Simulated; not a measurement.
# Run report: FeP, single-point calculation (part 2 of 2)

Continued. System: FeP (Pnma, 16 atoms in the cell). Method: DFT PBE, scalar-relativistic, plane waves, PAW, spin-polarised; cutoff 420 eV, 8×6×4 k-mesh, Gaussian smearing of 0.05 eV, collinear spins. The structure derives from an entry of the Crystallography Open Database.

Geometry of the input (Å; fractional positions):
```
0.0000  -3.0515  0.0000
5.1541  0.0000  0.0000
0.0000  0.0000  11.5110
Fe -0.7500  0.9997  0.1008
Fe -0.2500  0.0003  0.3992
Fe -0.2500  0.5003  0.3508
Fe -0.7500  0.4997  0.1492
P  -0.7500  0.8091  0.2837
P  -0.2500  0.1909  0.2163
P  -0.2500  0.6909  0.0337
P  -0.7500  0.3091  0.4663
Fe -0.7500  0.9997  0.6008
Fe -0.2500  0.0003  0.8992
Fe -0.2500  0.5003  0.8508
Fe -0.7500  0.4997  0.6492
P  -0.7500  0.8091  0.7837
P  -0.2500  0.1909  0.7163
P  -0.2500  0.6909  0.5337
P  -0.7500  0.3091  0.9663
```

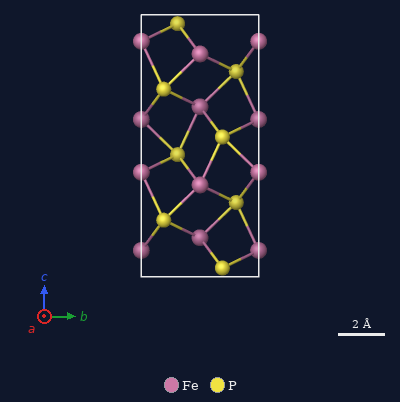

Fig. 1: The input geometry (ball-and-stick view of the cell of the calculation, along the a axis).

## The program's output, continued
```
SCF iter   1: F=—  HF=-41898.048638 eV  |F-HF|=—  |Δ(HF+E_count)|=         —  Δρ=8.63e-2 (↑8.63e-2 ↓8.63e-2)  dr2=8.67e0  dr2_m=1.08e1  M=0.000 μB ∫|m|=11.723 μB  β_m=0.30  ethr=3.10e-3  ⟨swp⟩=6.0  Hψ=26158  notcnv=0  defer=111
preconditioner: auto → Kerker (q_TF=auto, 2.695 Å⁻¹)  [metal: Δε(μ)=0.007 eV  Ē_g=8.373 eV  σ=0.050 eV  W_gap=0.08  n_scr=70 (ndim 8)  ℏωp=28.1 eV  f_vac=0.000  D(μ)=10.01/eV (n_scr^D=92)]
spin=Collinear: Kerker preconditioning applied to the charge; magnetization (m = ρ↑ − ρ↓) channel mixes plain (no charge-response kernel on spin).
SCF iter   2: F=—  HF=-41897.970672 eV  |F-HF|=—  |Δ(HF+E_count)|=   7.80e-2  Δρ=7.11e-2 (↑7.11e-2 ↓7.11e-2)  dr2=2.97e0  dr2_m=7.38e0  M=0.000 μB ∫|m|=10.954 μB  β_m=0.30  ethr=3.10e-3  ⟨swp⟩=2.0  Hψ=8398  notcnv=0  defer=1347
SCF iter   3: F=—  HF=-41898.235594 eV  |F-HF|=—  |Δ(HF+E_count)|=   2.65e-1  Δρ=5.90e-2 (↑5.90e-2 ↓5.90e-2)  dr2=2.04e0  dr2_m=5.25e0  M=0.000 μB ∫|m|=10.120 μB  β_m=0.30  ethr=1.77e-3  ⟨swp⟩=2.3  Hψ=6058  notcnv=0  defer=1347
SCF iter   4: F=—  HF=-41898.332267 eV  |F-HF|=—  |Δ(HF+E_count)|=   9.67e-2  Δρ=5.08e-2 (↑5.08e-2 ↓5.08e-2)  dr2=3.32e0  dr2_m=3.63e0  M=0.000 μB ∫|m|=9.409 μB  β_m=0.30  ethr=1.22e-3  ⟨swp⟩=2.8  Hψ=10570  notcnv=0  defer=1354
SCF iter   5: F=—  HF=-41898.495125 eV  |F-HF|=—  |Δ(HF+E_count)|=   1.63e-1  Δρ=3.86e-2 (↑3.86e-2 ↓3.86e-2)  dr2=4.23e-2  dr2_m=2.46e0  M=0.000 μB ∫|m|=8.883 μB  β_m=0.30  ethr=1.22e-3  ⟨swp⟩=2.2  Hψ=7809  notcnv=0  defer=1350
SCF iter   6: F=—  HF=-41898.717923 eV  |F-HF|=—  |Δ(HF+E_count)|=   2.23e-1  Δρ=3.34e-2 (↑3.34e-2 ↓3.34e-2)  dr2=2.45e-2  dr2_m=1.84e0  M=0.000 μB ∫|m|=8.297 μB  β_m=0.30  ethr=2.52e-5  ⟨swp⟩=2.4  Hψ=9509  notcnv=0  defer=1349
SCF iter   7: F=—  HF=-41898.887957 eV  |F-HF|=—  |Δ(HF+E_count)|=   1.70e-1  Δρ=2.84e-2 (↑2.84e-2 ↓2.84e-2)  dr2=1.71e-3  dr2_m=1.34e0  M=0.000 μB ∫|m|=7.822 μB  β_m=0.30  ethr=1.46e-5  ⟨swp⟩=2.2  Hψ=10106  notcnv=0  defer=1336
SCF iter   8: F=—  HF=-41899.009432 eV  |F-HF|=—  |Δ(HF+E_count)|=   1.21e-1  Δρ=2.44e-2 (↑2.44e-2 ↓2.44e-2)  dr2=3.45e-3  dr2_m=9.84e-1  M=0.000 μB ∫|m|=7.400 μB  β_m=0.30  ethr=1.02e-6  ⟨swp⟩=2.5  Hψ=10964  notcnv=0  defer=1336
SCF iter   9: F=—  HF=-41899.096226 eV  |F-HF|=—  |Δ(HF+E_count)|=   8.68e-2  Δρ=2.07e-2 (↑2.07e-2 ↓2.07e-2)  dr2=2.22e-4  dr2_m=7.13e-1  M=0.000 μB ∫|m|=7.045 μB  β_m=0.30  ethr=1.02e-6  ⟨swp⟩=2.0  Hψ=10913  notcnv=0  defer=1336
SCF iter  10: F=—  HF=-41899.159085 eV  |F-HF|=—  |Δ(HF+E_count)|=   6.29e-2  Δρ=1.77e-2 (↑1.77e-2 ↓1.77e-2)  dr2=2.85e-4  dr2_m=5.20e-1  M=0.000 μB ∫|m|=6.736 μB  β_m=0.30  ethr=1.32e-7  ⟨swp⟩=3.0  Hψ=12578  notcnv=0  defer=1336
SCF iter  11: F=—  HF=-41899.204567 eV  |F-HF|=—  |Δ(HF+E_count)|=   4.55e-2  Δρ=1.51e-2 (↑1.51e-2 ↓1.51e-2)  dr2=1.13e-4  dr2_m=3.78e-1  M=0.000 μB ∫|m|=6.471 μB  β_m=0.30  ethr=1.32e-7  ⟨swp⟩=3.0  Hψ=12032  notcnv=0  defer=1336
Mixer restart at iter 11: flushing history
spin-set hold released at iteration 11 (site moments contracting): the magnetisation degrees of freedom join the quasi-Newton model from the next iteration; the mixer history was flushed
SCF iter  12: F=—  HF=-41899.237622 eV  |F-HF|=—  |Δ(HF+E_count)|=   3.31e-2  Δρ=1.29e-2 (↑1.29e-2 ↓1.29e-2)  dr2=1.71e-4  dr2_m=2.77e-1  M=0.000 μB ∫|m|=6.239 μB  β_m=0.37  ethr=6.72e-8  ⟨swp⟩=3.0  Hψ=12790  notcnv=0  defer=1325
SCF iter  13: F=—  HF=-41899.311197 eV  |F-HF|=—  |Δ(HF+E_count)|=   7.36e-2  Δρ=5.89e-3 (↑5.89e-3 ↓5.89e-3)  dr2=4.33e-3  dr2_m=5.68e-2  M=0.000 μB ∫|m|=5.446 μB  β_m=0.74  ethr=6.72e-8  ⟨swp⟩=3.9  Hψ=15246  notcnv=0  defer=1324
SCF iter  14: F=—  HF=-41899.335401 eV  |F-HF|=—  |Δ(HF+E_count)|=   2.42e-2  Δρ=3.66e-3 (↑3.66e-3 ↓3.66e-3)  dr2=1.06e-1  dr2_m=9.76e-4  M=0.000 μB ∫|m|=4.814 μB  β_m=0.55  ethr=6.72e-8  ⟨swp⟩=3.6  Hψ=16809  notcnv=0  defer=1328
SCF iter  15: F=—  HF=-41899.330751 eV  |F-HF|=—  |Δ(HF+E_count)|=   4.65e-3  Δρ=1.16e-3 (↑1.16e-3 ↓1.16e-3)  dr2=4.50e-3  dr2_m=1.45e-3  M=0.000 μB ∫|m|=4.783 μB  β_m=0.77  ethr=6.72e-8  ⟨swp⟩=3.0  Hψ=13608  notcnv=0  defer=1338
SCF iter  16: F=—  HF=-41899.331844 eV  |F-HF|=—  |Δ(HF+E_count)|=   1.09e-3  Δρ=1.10e-3 (↑1.10e-3 ↓1.10e-3)  dr2=5.19e-3  dr2_m=5.11e-4  M=0.000 μB ∫|m|=4.747 μB  β_m=0.71  ethr=6.72e-8  ⟨swp⟩=3.0  Hψ=13024  notcnv=0  defer=1341
SCF iter  17: F=—  HF=-41899.331345 eV  |F-HF|=—  |Δ(HF+E_count)|=   4.99e-4  Δρ=2.20e-4 (↑2.20e-4 ↓2.20e-4)  dr2=1.07e-5  dr2_m=7.32e-5  M=0.000 μB ∫|m|=4.684 μB  β_m=0.86  ethr=6.72e-8  ⟨swp⟩=3.0  Hψ=12014  notcnv=0  defer=1345
SCF iter  18: F=—  HF=-41899.331457 eV  |F-HF|=—  |Δ(HF+E_count)|=   1.12e-4  Δρ=1.20e-4 (↑1.20e-4 ↓1.20e-4)  dr2=1.87e-5  dr2_m=1.94e-5  M=0.000 μB ∫|m|=4.690 μB  β_m=0.93  ethr=6.38e-9  ⟨swp⟩=2.0  Hψ=10884  notcnv=0  defer=1351
SCF iter  19: F=—  HF=-41899.331471 eV  |F-HF|=—  |Δ(HF+E_count)|=   1.44e-5  Δρ=3.57e-5 (↑3.57e-5 ↓3.57e-5)  dr2=3.03e-6  dr2_m=1.01e-6  M=0.000 μB ∫|m|=4.695 μB  β_m=0.92  ethr=6.38e-9  ⟨swp⟩=2.0  Hψ=8971  notcnv=0  defer=1351
SCF iter  20: F=—  HF=-41899.331472 eV  |F-HF|=—  |Δ(HF+E_count)|=   5.11e-7  Δρ=1.39e-5 (↑1.39e-5 ↓1.39e-5)  dr2=1.02e-6  dr2_m=5.62e-8  M=0.000 μB ∫|m|=4.698 μB  β_m=0.96  ethr=1.80e-9  ⟨swp⟩=2.0  Hψ=7865  notcnv=0  defer=1351
SCF iter  21: F=—  HF=-41899.331472 eV  |F-HF|=—  |Δ(HF+E_count)|=   1.64e-8  Δρ=6.19e-6 (↑6.19e-6 ↓6.19e-6)  dr2=3.19e-7  dr2_m=1.97e-9  M=0.000 μB ∫|m|=4.697 μB  β_m=0.89  ethr=6.08e-10  ⟨swp⟩=2.0  Hψ=7720  notcnv=0  defer=1351
SCF iter  22: F=-41899.331472 eV  HF=-41899.331472 eV  |F-HF|=1.63e-8  |Δ(HF+E_count)|=   1.10e-8  Δρ=1.70e-6 (↑1.70e-6 ↓1.70e-6)  dr2=1.80e-8  dr2_m=3.34e-10  M=0.000 μB ∫|m|=4.697 μB  ethr=5.95e-11  ⟨swp⟩=9.0  Hψ=31028  notcnv=0
SCF 1 converged in 22 iterations: F = -41899.331472 eV  dr2 = 1.80e-8
  greatest PAW one-centre occupation: 1.000 electrons in one spin orbital (limit 2), on the Fe atom at site 11 (counted from 0), in its partial waves of l = 1
SCF converged after 22 iterations
Magnetization: 0.0000 μB (84.0000 up, 84.0000 down)
Absolute magnetization: 4.6981 μB (∫|ρ↑−ρ↓|, with the PAW one-centre terms)
Spin contamination: 1.6695 ħ² per cell (⟨S²⟩ above its minimum at these occupations)
Per-site moments (μB) at R_I (Å): [(0.6051012880941491, 0.9167127684295745), (0.438794371544057, 0.9167127684295744), (0.43879437154405676, 0.9167127684295739), (-0.6051012880941481, 0.9167127684295744), (-0.009774271808867604, 0.9167127684295744), (-0.012241137474704162, 0.9167127684295739), (0.012241137474704055, 0.9167127684295747), (-0.009774271808867646, 0.9167127684295739), (-0.6051012880941489, 0.9167127684295739), (-0.43879437154405704, 0.9167127684295747), (-0.43879437154405687, 0.9167127684295745), (0.6051012880941481, 0.9167127684295744), (0.009774271808867674, 0.9167127684295744), (0.012241137474704138, 0.9167127684295745), (-0.01224113747470407, 0.9167127684295744), (0.00977427180886762, 0.9167127684295745)]
Free energy (F): -41899.331472 eV
Harris-Foulkes:  -41899.331472 eV  (|F-HF|=1.63e-8)
Internal energy: -41899.324686 eV  (E = F + TS)
E sigma→0 (E₀):  -41899.328079 eV
Entropy (-TS):   -0.006786 eV (-0.424 meV/atom)
Fermi energy:    16.694946 eV
--- Per-component energies (eV) ---
  E_band       = -1573.575083
  E_kinetic    = 3456.883910
  E_local      = -20869.993101  (includes V_loc(G=0)·N_el)
  E_nonlocal   = 1974.240630
  E_hartree    = 9018.236785
  E_xc         = -1466.715821
  E_vxc        = -1744.026060  (∫ρ·V_xc dr)
  E_paw        = -15469.447094  (= ΣΔE_a)
  E_vpaw       = -2427.142027  (= ΣTr[D̂ρ^β])
  E_aug_tail   = 0.006844  (compensation charges beyond the density's cutoff)
  E_ewald      = -18542.536839
  E_smearing   = -0.006786  (= −TS)
  E_closure    = -0.000000  (closes the sum)
  Σ components = -41899.331472   (vs F -41899.331472, Δ=0.00e0)
--- Forces (eV/Å), atoms counted from 1 ---
  atom   1  Fe     0.00954681    -0.00000000     0.02603767
  atom   2  Fe    -0.00582186     0.00000000    -0.04706926
  atom   3  Fe    -0.00582186     0.00000000     0.04706926
  atom   4  Fe     0.00954681     0.00000000    -0.02603767
  atom   5  P      0.01756513     0.00000000     0.04007053
  atom   6  P     -0.02129382     0.00000000     0.01483435
  atom   7  P     -0.02129382     0.00000000    -0.01483435
  atom   8  P      0.01756513     0.00000000    -0.04007053
  atom   9  Fe     0.00954681     0.00000000     0.02603767
  atom  10  Fe    -0.00582186     0.00000000    -0.04706926
  atom  11  Fe    -0.00582186     0.00000000     0.04706926
  atom  12  Fe     0.00954681    -0.00000000    -0.02603767
  atom  13  P      0.01756513    -0.00000000     0.04007053
  atom  14  P     -0.02129382     0.00000000     0.01483435
  atom  15  P     -0.02129382     0.00000000    -0.01483435
  atom  16  P      0.01756513    -0.00000000    -0.04007053
  max |Σ_I F_I| component: 1.50e-5 eV/Å
--- Stress (GPa, compression-positive) ---
        0.416112       0.000000       0.000000
        0.000000      -0.250544       0.000000
        0.000000       0.000000       0.505912
  P = ⅓ Tr σ = 0.2238 GPa (2.238 kbar)
--- Band table (eV; the first three rows and the last of 120) ---
  k-point 0 ↑: bands = ["-70.4514", "-70.4514", "-70.3420", "-70.3270", "-69.8229", "-69.8075", "-69.7369", "-69.7368", "-36.6476", "-36.6476", "-36.5832", "-36.5831", "-36.5509", "-36.5356", "-36.5048", "-36.4322", "-36.4321", "-36.4154", "-36.3414", "-36.2723", "-36.0947", "-35.9720", "-35.9667", "-35.9386", "-35.9288", "-35.9288", "-35.8799", "-35.8799", "-35.8095", "-35.7934", "-35.7410", "-35.7410", "1.5731", "2.4836", "2.4881", "3.9659", "5.9626", "6.0153", "6.2117", "6.2138", "9.1225", "9.2058", "9.2674", "9.2709", "11.2987", "11.7988", "11.8108", "11.8573", "12.1292", "12.5911", "12.6043", "12.9803", "13.0943", "13.3000", "13.3020", "13.3030", "13.3852", "13.7340", "13.7726", "13.9897", "14.1575", "14.2552", "14.3730", "14.4946", "14.6543", "14.6627", "15.0511", "15.0664", "15.0843", "15.1043", "15.1200", "15.1943", "15.2828", "15.4265", "15.6942", "15.8148", "15.9408", "15.9543", "15.9651", "16.0779", "16.0955", "16.3362", "16.3413", "16.5138", "16.5849", "17.2437", "17.8010", "17.8258", "18.3820", "18.3886", "18.4930", "18.5842", "19.3444", "19.3454", "19.7623", "19.9797", "20.1273", "20.3629", "20.5606", "20.6007", "21.1955", "21.6662", "21.6714", "22.3704", "22.4034", "23.1358", "23.1384", "23.5367", "23.6082", "23.9821", "23.9828", "25.0187", "25.3599"]
  k-point 1 ↑: bands = ["-70.4514", "-70.4514", "-70.3420", "-70.3270", "-69.8229", "-69.8075", "-69.7369", "-69.7368", "-36.6476", "-36.6476", "-36.5832", "-36.5831", "-36.5509", "-36.5356", "-36.5048", "-36.4322", "-36.4321", "-36.4154", "-36.3414", "-36.2723", "-36.0947", "-35.9720", "-35.9667", "-35.9386", "-35.9288", "-35.9288", "-35.8799", "-35.8799", "-35.8095", "-35.7934", "-35.7410", "-35.7410", "1.6336", "2.1019", "2.9370", "3.8002", "6.0331", "6.0353", "6.1518", "6.2277", "8.8587", "8.9198", "9.6765", "9.7738", "10.9672", "11.1401", "11.8799", "12.1495", "12.1953", "12.3073", "13.0076", "13.1122", "13.2071", "13.2623", "13.3129", "13.3411", "13.4049", "13.6488", "13.7593", "13.9081", "14.1045", "14.3650", "14.4058", "14.5333", "14.6235", "14.7239", "14.9680", "14.9954", "15.0208", "15.1107", "15.2211", "15.2598", "15.3262", "15.4219", "15.5881", "15.6932", "15.7773", "15.7863", "16.0644", "16.1469", "16.2593", "16.3713", "16.4394", "16.5181", "16.6590", "17.2651", "17.6352", "17.7939", "18.0321", "18.4576", "18.6212", "18.9354", "18.9860", "19.7796", "19.7819", "19.8969", "20.0315", "20.3636", "20.5276", "20.5715", "20.9888", "21.3123", "21.9669", "22.3252", "22.5588", "22.9273", "23.3522", "23.5123", "23.7601", "24.1672", "24.2458", "24.8860", "25.0065"]
  k-point 2 ↑: bands = ["-70.4514", "-70.4514", "-70.3420", "-70.3270", "-69.8229", "-69.8075", "-69.7369", "-69.7369", "-36.6476", "-36.6476", "-36.5832", "-36.5831", "-36.5509", "-36.5356", "-36.5048", "-36.4322", "-36.4321", "-36.4154", "-36.3414", "-36.2723", "-36.0947", "-35.9720", "-35.9667", "-35.9386", "-35.9288", "-35.9288", "-35.8799", "-35.8799", "-35.8095", "-35.7934", "-35.7410", "-35.7410", "1.8079", "1.8173", "3.3992", "3.4127", "6.0778", "6.0886", "6.1576", "6.1658", "8.7746", "8.7779", "10.3489", "10.3596", "10.3688", "10.3878", "11.9740", "12.0047", "12.2605", "12.4153", "13.0627", "13.1215", "13.2056", "13.2762", "13.3522", "13.4143", "13.5449", "13.7260", "13.7649", "13.9117", "14.0093", "14.2012", "14.4657", "14.5574", "14.6739", "14.7955", "14.9354", "15.0039", "15.0762", "15.1019", "15.1230", "15.2517", "15.3313", "15.4102", "15.5445", "15.6815", "15.6937", "15.7052", "16.0602", "16.2447", "16.3174", "16.3815", "16.3886", "16.4583", "17.1585", "17.2378", "17.2941", "17.5520", "18.2015", "18.3694", "18.7112", "18.7876", "19.3665", "19.4513", "19.9319", "19.9764", "20.1785", "20.2293", "20.4382", "20.6574", "20.9109", "20.9486", "22.1727", "22.2056", "22.7391", "22.7890", "23.3852", "23.5168", "24.0728", "24.0878", "24.6986", "24.7268", "24.8546"]
  k-point 59 ↓: bands = ["-70.4494", "-70.4494", "-70.3326", "-70.3326", "-69.8133", "-69.8133", "-69.7350", "-69.7350", "-36.6800", "-36.6800", "-36.5762", "-36.5762", "-36.5747", "-36.5747", "-36.4506", "-36.4506", "-36.4248", "-36.4248", "-36.3094", "-36.3094", "-36.0226", "-36.0226", "-35.9583", "-35.9583", "-35.9340", "-35.9340", "-35.8785", "-35.8785", "-35.8339", "-35.8339", "-35.7736", "-35.7736", "5.6367", "5.6367", "5.6420", "5.6420", "5.6508", "5.6508", "5.6527", "5.6527", "9.5948", "9.5948", "9.6033", "9.6033", "9.6161", "9.6161", "9.6173", "9.6173", "12.4482", "12.4482", "12.4662", "12.4662", "12.5151", "12.5151", "12.5292", "12.5292", "13.2190", "13.2190", "13.2330", "13.2330", "13.3362", "13.3362", "13.3375", "13.3375", "14.6900", "14.6900", "14.7001", "14.7001", "14.8164", "14.8164", "14.8250", "14.8250", "15.9995", "15.9995", "16.0448", "16.0448", "16.1855", "16.1855", "16.2129", "16.2129", "16.2263", "16.2263", "16.2941", "16.2941", "17.2069", "17.2069", "17.2505", "17.2505", "18.3628", "18.3628", "18.3814", "18.3814", "18.4960", "18.4960", "18.5013", "18.5013", "20.5665", "20.5665", "20.5702", "20.5702", "20.6395", "20.6395", "20.6503", "20.6503", "22.6329", "22.6329", "22.6369", "22.6369", "22.6719", "22.6719", "22.6728", "22.6728", "24.3404"]
--- Löwdin populations: 16 sites ---
  site symbol       q [e]    m [muB]
     0     Fe     15.7677     0.6200
     1     Fe     15.7733     0.4506
     2     Fe     15.7733     0.4506
     3     Fe     15.7677    -0.6200
     4      P      4.9394    -0.0135
     5      P      4.9410    -0.0192
     6      P      4.9410     0.0192
     7      P      4.9394    -0.0135
     8     Fe     15.7677    -0.6200
     9     Fe     15.7733    -0.4506
    10     Fe     15.7733    -0.4506
    11     Fe     15.7677     0.6200
    12      P      4.9394     0.0135
    13      P      4.9410     0.0192
    14      P      4.9410    -0.0192
    15      P      4.9394     0.0135
  spilling = 0.013776 (of n_electrons = 168.000000)
```

## Summary

| quantity | value |
| --- | --- |
| outcome | converged |
| space group (tolerance 0.01 Å) | Pnma (62) |
| electrons treated | 168 |
| free energy | −41899.3315 eV |
| Fermi energy | 16.695 eV |
| gap on the k-point mesh | none (metallic) |
| net moment of the cell | 0.00 μB |
| integrated absolute moment | 4.70 μB |
| pressure | 0.22 GPa |
| largest force (length of the vector) | 0.047 eV/Å |
| hardware | 4 threads of Arm Neoverse V2, 24 GiB of memory available, shared host |
| wall time | 84 s (CPU time 5.5 min) |
| peak memory | 1.6 GiB |
